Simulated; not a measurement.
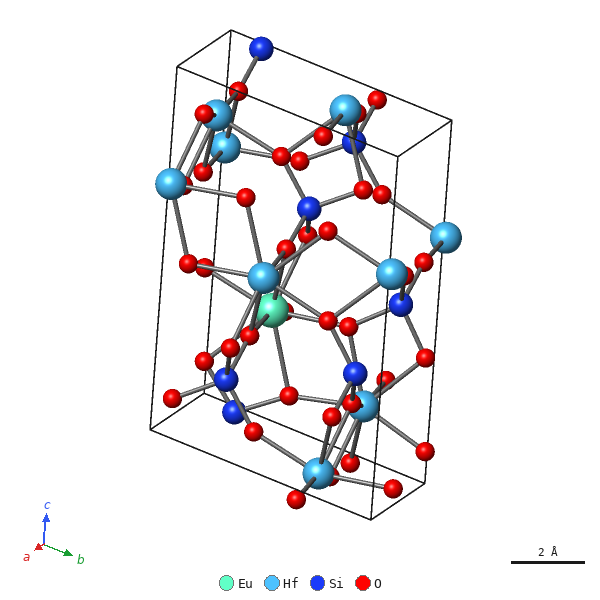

We look at a ball-and-stick model of the crystal slightly off an axis. The parallelepiped is the supercell. The host is HfSiO₄, in a cell of 36 sites, and the cell is neutral.

### Which defect is modelled here, and what are its neighbours?

Europium on a hafnium site (a substitutional impurity). It is bonded to eight O at about 2.2 to 2.4 Å. Some metal-metal contacts may not be counted.

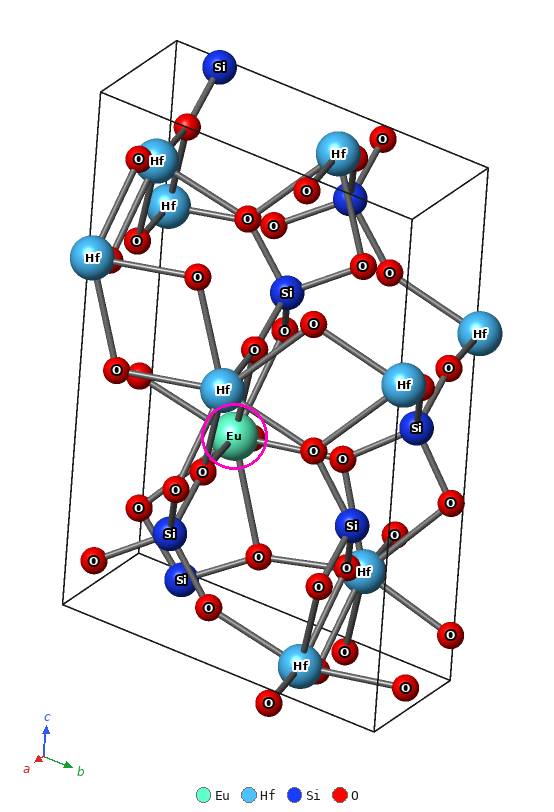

The same cell with a ring at the defect's site.

The atoms were relaxed in the host's cell with the program, DFT PBE+U, scalar-relativistic, plane waves, PAW.

The PBE+U relaxation behind this (36 atoms in its input) took 4.7 min of wall time on 8 threads of Arm Neoverse N1, with a peak memory of 3.4 GiB. The machine was shared with other jobs. The program was a development build.
